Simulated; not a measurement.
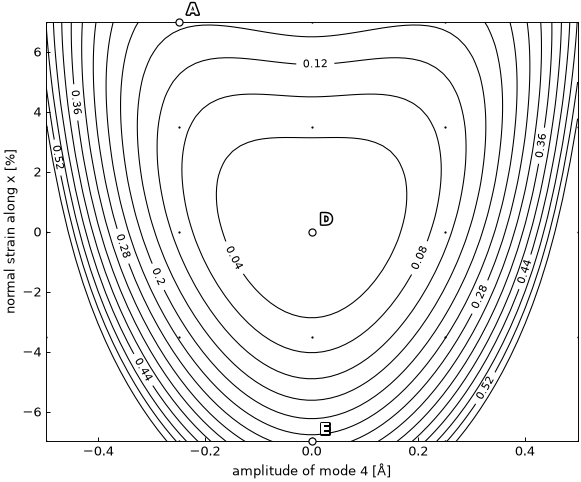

TePt (P6_3/mmc, No. 194; 4 atoms in the cell). 
- The energy is mapped over a normal mode and a strain (zone-centre modes of the 4-atom cell of this scan) (x along [1 0 0], y along [1 2 0], z along [0 0 1] of the conventional cell).
- First axis: amplitude of mode 4 (41 cm⁻¹), largest displacement in the unstrained cell. Second axis: normal strain along x.
- Nothing is relaxed (the pattern is fixed in fractional coordinates).
- The grid has 5 × 5 points; 15 points were computed and 10 follow by symmetry.
- Points are written as (first, second).
- All energies are given in eV per cell relative to the lowest grid point.
- All numbers below come from DFT PBEsol, scalar-relativistic, plane waves, PAW. Settings: cutoff 420 eV, k-mesh 12×12×8 in the order of the run's cell vectors, gaussian smearing 0.15 eV, no spin polarisation.

In the figure: contour lines labelled in eV (none above 0.56), dots at the grid points, lettered points. Between grid points the surface is interpolated.

Question: Rank the lettered points by energy, lowest first.

Answer: D (0.00 eV), A (0.17 eV), E (0.26 eV).

PAW datasets: the set soft_1.

The run behind this (4 atoms in its input) took 15 min of wall time on 2 threads of Arm Neoverse N1. The command was `dft run input.yaml --threads 2 --pin off --max-ram 4096MiB --backend cpu --events-out ev --progress --plain --runs-dir out`. The host was shared with other jobs. The program was a development build.
